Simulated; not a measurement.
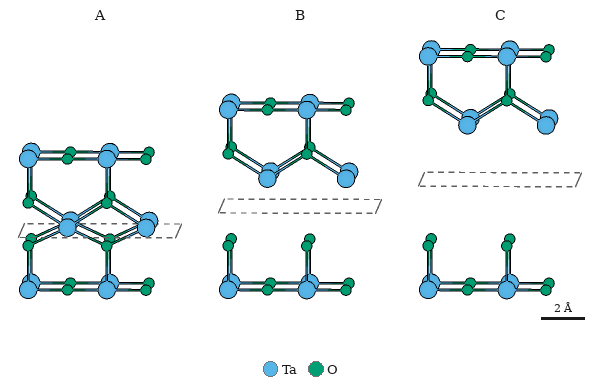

Frames of a one-coordinate scan of crystalline Ta$_{2}$O$_{5}$ (Pmmm). The picture is a ball-and-stick view of the layers on both sides of the dashed plane, seen from the side, nearly along that plane.

The calculation used DFT PBEsol, scalar-relativistic, plane waves, PAW. Settings: plane-wave cutoff 420 eV; k-point mesh 9 × 9 × 3; occupations gaussian; smearing width 0.03 eV; no spin polarisation. Energies (free energies at the smearing named) are counted from the relaxed crystal.

> What is being scanned?

The crystal is pulled apart rigidly along the normal of the (0 0 1) plane of the conventional cell, at a cut between a plane of O below and one of O/Ta above, 1.15 Å apart. In the frames the opening is −0.30 Å (A), 2.00 Å (B), 4.50 Å (C). One cut stands in each cell, which starts 12.9 Å high; nothing is relaxed, and the dashed outline marks the cut. Their energies are 0.7 J/m², 6.9 J/m², 8.3 J/m².

Time and hardware: 12 of the runs behind this (PBEsol single point; inputs of 14 atoms) took 13 to 64 s of wall time each (median 23 s), on 2 threads of Intel Xeon 6975P-C (Granite Rapids). The hosts were shared with other jobs. The program was a development build.
